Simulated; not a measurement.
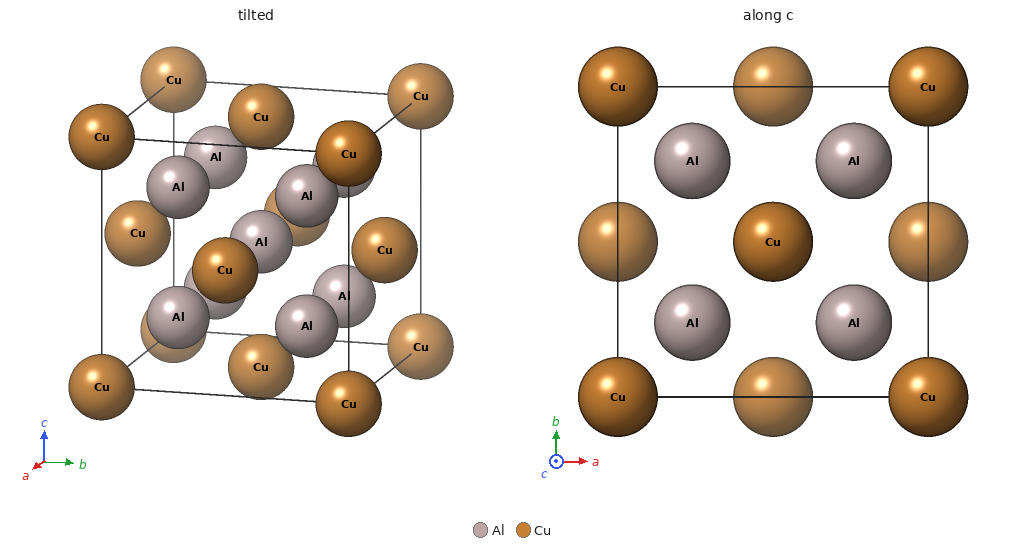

Structure drawing (spheres-only), viewed slightly off an axis and along the c axis. The frame is the simulation cell; atoms at its boundary are shown with their periodic copies.

Give a description of the structure.

- The compound is Al₉Cu₄.
- Within 0.01 Å the space group is Pm-3m (No. 221), primitive cubic.
- One cell contains 9 Al, 4 Cu, 13 atoms in all.

Origin of the cell: a structure listed in the Materials Project, repeated into a supercell with a point defect put in. Later steps of the study changed the cell or its atoms. The atoms were relaxed in a fixed cell with DFT PBE, scalar-relativistic, plane waves, PAW.

Timing: a run of the PBE relaxation behind this took 51 s of wall time on 4 threads of Intel Xeon Platinum 8488C (Sapphire Rapids). Shared host; development build.
